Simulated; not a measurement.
## Single-point calculation, with input and output: Al5Cu6 (part 1 of 2)

- system: Al5Cu6 (slab, 11 atoms in the cell)
- method: DFT PBE, scalar-relativistic, plane waves, PAW, no spin polarisation

The structure derives from an entry of the Crystallography Open Database. It belongs to a series of runs on one base structure; here: (0 0 1) slab cut from the bulk. Figures and captions count atoms from 1; the log counts them from 0 in places.

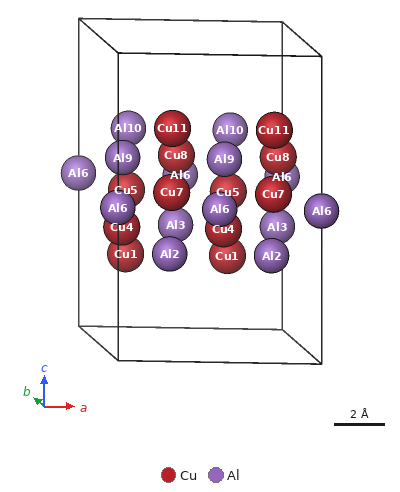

The input geometry (spheres-only view of the 2 × 1 repeat of the cell, with the vacuum cut short, seen slightly off an axis; atoms are numbered from 1 in the order of the input).

Input
```yaml
crystal:
  lattice:
    - [4.1032876229, 0.0, 0.0]
    - [-2.0516438115, 6.0480067549, 0.0]
    - [0.0, 0.0, 20.6827293614]
  atoms:
    - { symbol: Cu, position: [0.3263058183, 0.6526116366, 0.3626213866] }
    - { symbol: Al, position: [0.5307163386, 0.0614326771, 0.4036803908] }
    - { symbol: Al, position: [0.7822794376, 0.5645588751, 0.428110657] }
    - { symbol: Cu, position: [0.1580427308, 0.3160854617, 0.4383093426] }
    - { symbol: Cu, position: [0.3628535584, 0.7257071167, 0.4851888758] }
    - { symbol: Al, position: [0.9894587275, 0.9789174549, 0.5] }
    - { symbol: Cu, position: [0.6160638966, 0.2321277931, 0.5148111242] }
    - { symbol: Cu, position: [0.8208747241, 0.6417494481, 0.5616906574] }
    - { symbol: Al, position: [0.1966380173, 0.3932760347, 0.571889343] }
    - { symbol: Al, position: [0.4482011164, 0.8964022327, 0.5963196092] }
    - { symbol: Cu, position: [0.6526116366, 0.3052232732, 0.6373786134] }
basis:
  ecutwfc: 420
kpoints:
  mp_grid: { grid: [9, 6, 1] }
hamiltonian:
  xc: pbe
scf:
  occupations: { method: gaussian, width: 0.1 }
output:
  forces: true
  stress: true
  eigenvalues: true
  write_density: true
  write_potential: true
  elf: true
  volumetric_format: npy
efield:
  axis: 3
  dipole_correction: true
  ramp_width: 0.04
```

Machine: 1 thread of AMD EPYC (Zen 3), 192 GiB of memory available, shared host.

Launched with:
```bash
dft run input.yaml --threads 1 --pin off --max-ram 2560MiB --backend cpu --events-out ev --progress --plain --runs-dir out
```

Log
```
Warning: crystal.symmetry: narrowed to the stabiliser of the k-point mesh — unitary ops 2 → 1; excluded 1 operation that carries a point of the 9×6×1 mesh (shift [0, 0, 0]) off the mesh (the run samples exactly the mesh kpoints.mp_grid names, as under crystal.symmetry.detect: false, and its converged state has the mesh's symmetry, not the crystal's; ε∞, the Born charges and the force constants of a linear response (`dielectric:` by the response, `phonons.method: dfpt`) are averaged over those of the crystal's operations that the state keeps within a tolerance, where `mesh_tensors`, `unaveraged_element` or `gamma_mean_max_change_ev_ang2` stands beside them; a row that `dielectric.field_direction` solves alone is averaged likewise, with nothing beside; a Γ-centred mesh of equal divisions is mapped onto itself by every operation and keeps the whole group, as does a half-shifted one under kpoints.further_shifts: images)
Engine: dft, x86_64-unknown-linux-gnu
Pseudopotentials: kind: paw
Pseudopotential: Cu, paw, valence charge 19, recommended cutoff 420 eV (normal), Cu.paw
Pseudopotential: Al, paw, valence charge 3, recommended cutoff 420 eV (normal), Al.paw
Functional definition: PBE
  parameter kappa = 0.804
  parameter beta = 0.06672455060314922
  exchange = pbe_x(kappa = kappa, mu = beta*pi^2/3)
  correlation = pbe_c(beta = beta)
Crystal: 11 atoms, lattice volume = 513.277 Å³
Basis set: ecut = 420 eV, 10059 PW (Γ), exchange–correlation on 60×90×288 points (8 copies of the dense FFT grid, shifted against one another)
Bands: 78, of which v1, the nominal top of the filled ones, is band 65 counted from 1 (64 counted from 0)
Symmetry: 1 space group operations
k-points: 28 of 54 (time reversal used)
Non-local potential: Cu, projectors of the file, l = 0: 3, l = 1: 2, l = 2: 3, l = 3: 1
Non-local potential: Al, projectors of the file, l = 0: 2, l = 1: 2, l = 2: 1
PAW form: soft (Blöchl's): semilocal exchange-correlation on the pseudo side does not see the compensation charge
PAW one-centre angular grid: Cu, 590 points (default); XC on 64 Gauss nodes
PAW one-centre angular grid: Al, 110 points (default); XC on 64 Gauss nodes
Initial density: superposition of atomic densities (neutral atoms: chi_scale 0, normalization atom), corrected by the library's trained network
Initial wavefunctions: pseudopotential atomic-orbital guess
Functional: x = pbe(κ = 0.804, μ = 0.2195149727645171), c = pbe(β = 0.06672455060314922)
SCF iter   1: F=—  HF=-42435.717554 eV  |F-HF|=—  |Δ(HF+E_count)|=         —  Δρ=2.31e-3  dr2=6.68e-2  ethr=1.77e-3  p=0.000 e·Å  D=7.15e-14 V/Å  ΔV_dip=-0.00 eV  dr2_dipole=3.85e-8  V_vac-E_F(+/−)=4.24/4.24 eV  ⟨swp⟩=10.5  Hψ=10111  notcnv=0  defer=23
efield: sawtooth ramp at fractional position 0.9800 (placed from the atoms, in the widest stretch of the axis that holds none; the zero of the levels goes with the place), width 0.0400; the density the first Hamiltonian is built on has a dipole p = 0.000 e·Å; the dipole correction subtracts the counter field D = 7.15e-14 V/Å, which shifts the + side's vacuum level by -0.00 eV against the − side's; the planar-averaged density in the ramp window peaks in size at 7.1e-6 e/Å³
preconditioner: auto → LDOS  [metal: Δε(μ)=0.020 eV  Ē_g=6.455 eV  σ=0.100 eV  W_gap=0.11  n_scr=86 (ndim 8)  ℏωp=14.8 eV  f_vac=0.611  D(μ)=5.89/eV (n_scr^D=22)  β→1.0]
SCF iter   2: F=—  HF=-42435.755586 eV  |F-HF|=—  |Δ(HF+E_count)|=   3.80e-2  Δρ=6.38e-3  dr2=1.25e-1  ethr=5.18e-5  p=0.000 e·Å  D=3.89e-6 V/Å  ΔV_dip=-0.00 eV  dr2_dipole=7.32e-9  V_vac-E_F(+/−)=4.26/4.26 eV  ⟨swp⟩=2.5  Hψ=4957  notcnv=0  defer=200
SCF iter   3: F=—  HF=-42435.737336 eV  |F-HF|=—  |Δ(HF+E_count)|=   1.83e-2  Δρ=3.04e-3  dr2=2.80e-2  ethr=5.18e-5  p=0.000 e·Å  D=2.19e-6 V/Å  ΔV_dip=-0.00 eV  dr2_dipole=7.09e-9  V_vac-E_F(+/−)=4.27/4.27 eV  ⟨swp⟩=2.1  Hψ=3914  notcnv=0  defer=200
SCF iter   4: F=—  HF=-42435.731829 eV  |F-HF|=—  |Δ(HF+E_count)|=   5.51e-3  Δρ=3.70e-4  dr2=5.91e-4  ethr=2.17e-5  p=0.000 e·Å  D=2.34e-6 V/Å  ΔV_dip=-0.00 eV  dr2_dipole=2.92e-9  V_vac-E_F(+/−)=4.27/4.27 eV  ⟨swp⟩=2.1  Hψ=2960  notcnv=0  defer=196
SCF iter   5: F=—  HF=-42435.731759 eV  |F-HF|=—  |Δ(HF+E_count)|=   7.02e-5  Δρ=1.88e-4  dr2=1.36e-4  ethr=4.58e-7  p=-0.000 e·Å  D=-6.55e-7 V/Å  ΔV_dip=0.00 eV  dr2_dipole=3.29e-9  V_vac-E_F(+/−)=4.28/4.28 eV  ⟨swp⟩=2.1  Hψ=3480  notcnv=0  defer=189
SCF iter   6: F=—  HF=-42435.731763 eV  |F-HF|=—  |Δ(HF+E_count)|=   3.30e-6  Δρ=1.21e-4  dr2=4.92e-5  ethr=1.05e-7  p=0.000 e·Å  D=2.87e-6 V/Å  ΔV_dip=-0.00 eV  dr2_dipole=4.68e-9  V_vac-E_F(+/−)=4.29/4.29 eV  ⟨swp⟩=2.0  Hψ=3507  notcnv=0  defer=189
SCF iter   7: F=—  HF=-42435.731954 eV  |F-HF|=—  |Δ(HF+E_count)|=   1.91e-4  Δρ=3.52e-5  dr2=5.09e-6  ethr=3.81e-8  p=-0.000 e·Å  D=-5.14e-7 V/Å  ΔV_dip=0.00 eV  dr2_dipole=8.24e-10  V_vac-E_F(+/−)=4.29/4.29 eV  ⟨swp⟩=2.0  Hψ=3011  notcnv=0  defer=182
SCF iter   8: F=—  HF=-42435.731957 eV  |F-HF|=—  |Δ(HF+E_count)|=   2.77e-6  Δρ=1.07e-5  dr2=5.45e-7  ethr=3.95e-9  p=0.000 e·Å  D=3.35e-7 V/Å  ΔV_dip=-0.00 eV  dr2_dipole=4.16e-11  V_vac-E_F(+/−)=4.29/4.29 eV  ⟨swp⟩=2.1  Hψ=3127  notcnv=0  defer=182
SCF iter   9: F=—  HF=-42435.731957 eV  |F-HF|=—  |Δ(HF+E_count)|=   5.08e-7  Δρ=1.25e-5  dr2=4.95e-7  ethr=4.22e-10  p=-0.000 e·Å  D=-4.37e-7 V/Å  ΔV_dip=0.00 eV  dr2_dipole=7.26e-11  V_vac-E_F(+/−)=4.29/4.29 eV  ⟨swp⟩=2.0  Hψ=3549  notcnv=0  defer=182
SCF iter  10: F=-42435.731957 eV  HF=-42435.731957 eV  |F-HF|=3.50e-8  |Δ(HF+E_count)|=   4.17e-8  Δρ=1.63e-6  dr2=1.60e-8  ethr=7.75e-11  p=-0.000 e·Å  D=-3.61e-8 V/Å  ΔV_dip=0.00 eV  dr2_dipole=9.03e-14  V_vac-E_F(+/−)=4.29/4.29 eV  ⟨swp⟩=22.0  Hψ=19172  notcnv=0
SCF 1 converged in 10 iterations: F = -42435.731957 eV  dr2 = 1.60e-8
  greatest PAW one-centre occupation: 1.000 electrons in one spin orbital (limit 2), on the Cu atom at site 0 (counted from 0), in its partial waves of l = 0
```

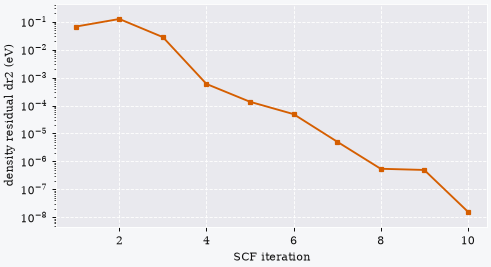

Convergence of the self-consistent field: density residual dr2 against the SCF iteration. The residual falls almost steadily, with no more than small rises.

```
WARN: The input density's exchange-correlation potential varies sharply where the density is thin. Do not read a vacuum level from v_tot or v_xc, or from such a field of the output density. On a cell that repeats whose density bears no net charge and no dipole along the vacuum's axis use v_es (v_loc + v_h of the components); under efield.dipole_correction with no amplitude use v_es + v_field, which holds any external_charges[].barrier, or the levels of the report's work_function block, which leave it out; under a non-zero efield.amplitude the vacuum is tilted and has no level; on a cell that repeats and bears such a dipole with no correction it is tilted too, and efield.dipole_correction with no amplitude gives each side of its ramp a level where efield: is served; in a cell that repeats whose density bears a net charge (total_charge, or a fill off its count) it is curved and has none; of a slab under crystal.periodic whose density bears no net charge use v_es, which has a level on each side, short of where the two are joined; of another it falls or rises all the way out and has none; of a slab beside external_charges read slab_vacuum_level instead, which it has where they leave it neutral. The grid or the basis barely resolves most such structure, and the values can differ between equally converged runs; as a rule a tighter scf.convergence.dr2_threshold does not remove it. Where the density itself ripples (under the LDA too) a higher basis.ecutwfc lessens it. The files hold the spikes' plane waves up to the density's cutoff. Files: v_tot and the like, and their columns of v_z.tsv (output.write_potential); v_xc and the like, and their columns of v_comp_z.tsv (output.write_potential_components); where files of the output density stand in their place, no point of their own thin density is over the threshold below, and this is of outcome.potential() and, of a run that writes arrays (npy), the arrays of these names. Measured: with its Gaussian average of σ = 0.25 Å subtracted twice, the exchange-correlation potential is over 0.1 eV at 16 of the grid points where the equally averaged density (valence and model cores) is under 1e-3 e/Å³, and 0.118 eV at the most among them, at an averaged density of 1.2e-7 e/Å³. See output.write_potential in the manual, Limitations
SCF converged after 10 iterations
Free energy (F): -42435.731957 eV
Harris-Foulkes:  -42435.731957 eV  (|F-HF|=3.50e-8)
Internal energy: -42435.702019 eV  (E = F + TS)
E sigma→0 (E₀):  -42435.716988 eV
Entropy (-TS):   -0.029938 eV (-2.722 meV/atom)
Fermi energy:    0.653094 eV
Dipole field:    D = 0.000000 V/Å  (p = 0.000001 e·Å, saw-weighted, corrected)
Work function:   Φ+ = 4.2912 eV   Φ− = 4.2912 eV
Levels:          The Fermi level and band energies are counted from a zero that moves with the ramp; work functions are not
--- Per-component energies (eV) ---
  E_band       = -4094.903886
  E_kinetic    = 1906.622258
  E_local      = -136391.537473  (includes V_loc(G=0)·N_el)
  E_nonlocal   = 2391.487818
  E_hartree    = 65780.927301
  E_xc         = -729.187651
  E_vxc        = -828.774521  (∫ρ·V_xc dr)
  E_paw        = -12316.330545  (= ΣΔE_a)
  E_vpaw       = -2734.567043  (= ΣTr[D̂ρ^β])
  E_aug_tail   = 0.001673  (compensation charges beyond the density's cutoff)
  E_efield     = 0.000000  (sawtooth field / dipole correction)
  E_vefield    = 0.000000  (∫n·V_field dr)
  E_ewald      = 36922.314598
  E_smearing   = -0.029938  (= −TS)
  E_closure    = 0.000000  (closes the sum)
  Σ components = -42435.731957   (vs F -42435.731957, Δ=0.00e0)
--- Forces (eV/Å), atoms counted from 1 ---
  atom   1  Cu    -0.00827725     0.34198509     0.56044041
  atom   2  Al    -0.01173609    -0.10875914    -0.39793191
  atom   3  Al     0.00921951    -0.10740568    -0.21286902
  atom   4  Cu     0.00739670     0.19866562    -0.21454926
  atom   5  Cu    -0.00148727    -0.04933310    -0.04397071
  atom   6  Al    -0.00000059    -0.00000001    -0.00000137
  atom   7  Cu     0.00148802     0.04933172     0.04396889
  atom   8  Cu    -0.00739678    -0.19866797     0.21455628
  atom   9  Al    -0.00921981     0.10740245     0.21286788
  atom  10  Al     0.01173674     0.10876066     0.39793099
  atom  11  Cu     0.00827714    -0.34198573    -0.56043701
  max |Σ_I F_I| component: 6.08e-6 eV/Å
--- Stress (GPa, compression-positive) ---
       -0.770182       0.072616       0.015117
        0.072616      -1.195036      -0.520490
        0.015117      -0.520490      -0.122194
  P = ⅓ Tr σ = -0.6958 GPa (-6.958 kbar)
--- Band table (eV; the first three rows and the last of 28) ---
```

The PBE single point behind this (11 atoms in its input) took 2.6 min of wall time on one thread of AMD EPYC 7R43 (Zen 3). The machine was shared, so the time is rough. The program was a development build.
